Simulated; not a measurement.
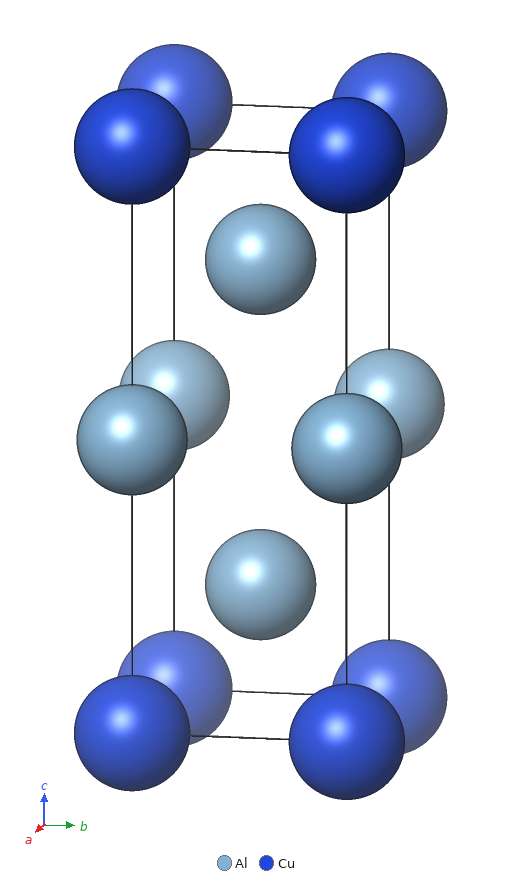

The crystal in a spheres-only representation, seen slightly off an axis. The lines enclose the conventional unit cell; boundary atoms appear with their images.

Al₃Cu, space group P4/mmm (No. 123), a = 2.803 Å, b = 2.803 Å, c = 7.676 Å, α = 90.00°, β = 90.00°, γ = 90.00°. The structure was taken from a structure listed in the Materials Project. Earlier steps of the study may have refined or changed the cell and positions. It went into a calculation with the program.

This one geometry was computed with an electronic-structure code (DFT, plane waves, PAW) at three levels of theory: PBE, r2SCAN and PBEsol.

### Which level gives the highest pressure at this volume, and what does that say about its equilibrium volume?

Highest: PBE (0.0 GPa), which points to the largest equilibrium volume. Lowest, with the smallest volume: r2SCAN (-3.3 GPa). Levels within 0.5 GPa of each other can't be told apart.

### How does the band gap change with the level of theory?

All levels give a metal.

### Collect the results in a table.

| level | cutoff (eV) | k-mesh of the run's cell | gap (eV) | pressure (GPa) |
| --- | --- | --- | --- | --- |
| PBE | 420 | 16×16×6 | metal | 0.0 |
| r2SCAN | 500 | 16×16×6 | metal | -3.3 |
| PBEsol | 420 | 16×16×6 | metal | -2.7 |

Gaps are taken on the k-mesh, the band path or extra points of each run.

Wall time of the runs with 4 atoms in the input: PBE single point, 36 s on one thread of Intel Xeon 6975P-C (Granite Rapids); PBEsol single point, 92 s on one thread of Intel Xeon Platinum 8259CL (Skylake/Cascade Lake); r2SCAN single point, 2.4 min on one thread of Intel Xeon Platinum 8259CL (Skylake/Cascade Lake). This isn't a like-for-like benchmark. The hosts were shared, so the times are rough. The program was a development build.
